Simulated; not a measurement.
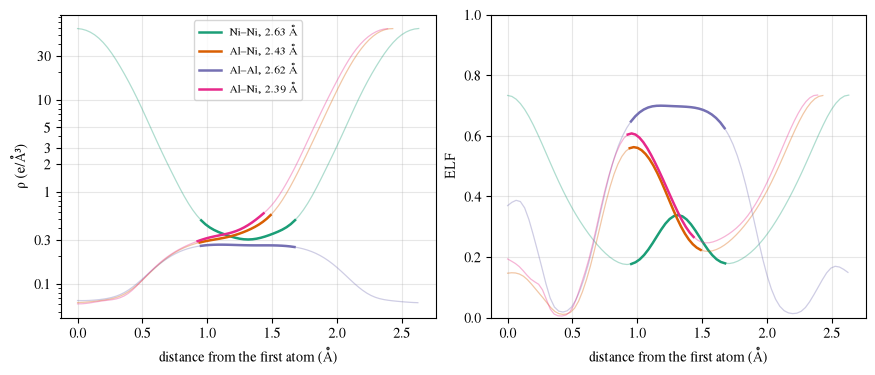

Figure. Al3Ni2 (slab). Valence pseudo-density and ELF along straight lines between neighbouring atoms. Thin, pale parts lie inside the atomic spheres.

Computed without spin polarisation.

Computed with DFT PBEsol, scalar-relativistic, plane waves, PAW.

In a PAW calculation such maps are meaningful between the atoms, not at the nuclei.

```
CELL_PARAMETERS angstrom
4.00314 0.00000 0.00000
-2.00157 5.96936 0.00000
0.00000 0.00000 25.24158
ATOMIC_POSITIONS crystal
Al 0.54483 0.09016 0.30685
Ni 0.93093 0.86272 0.31687
Al 0.31954 0.63990 0.32579
Ni 0.72456 0.44959 0.35309
Al 0.10265 0.20578 0.36824
Al 0.88943 0.77956 0.40949
Ni 0.26740 0.53512 0.42289
Al 0.66143 0.32316 0.44301
Ni 0.05678 0.11366 0.46589
Al 0.43292 0.86597 0.47981
Al 0.22385 0.44756 0.52019
Ni 0.59999 0.19987 0.53411
Al 0.99534 0.99038 0.55699
Ni 0.38937 0.77841 0.57711
Al 0.76734 0.53398 0.59051
Al 0.55411 0.10775 0.63176
Ni 0.93221 0.86394 0.64691
Al 0.33723 0.67364 0.67421
Ni 0.72584 0.45081 0.68313
Al 0.11194 0.22338 0.69315
```

**Compare the contacts.**

Ni–Ni (2.63 Å): ρ at the midpoint is about 0.3 e/Å³; the ELF is about 0.35 at the midpoint.
Al–Ni (2.43 Å): ρ at the midpoint is about 0.34 e/Å³; the ELF is about 0.40 at the midpoint.
Al–Al (2.62 Å): the density is about 0.26 e/Å³ at the midpoint; the ELF peaks at about 0.70 between the atoms.
Al–Ni (2.39 Å): ρ is about 0.36 e/Å³ halfway; the ELF peaks at about 0.60 between the atoms.

Time and hardware: the PBEsol relaxation behind this (20 atoms in its input) took 7.2 min (wall time) on 2 threads of Intel Xeon 6975P-C (Granite Rapids), with a peak memory of 1.9 GiB. The command was `dft run input.yaml --threads 2 --pin off --max-ram 5120MiB --backend cpu --events-out ev --progress --plain --runs-dir out`. The host was shared with other jobs. The program was a development build.
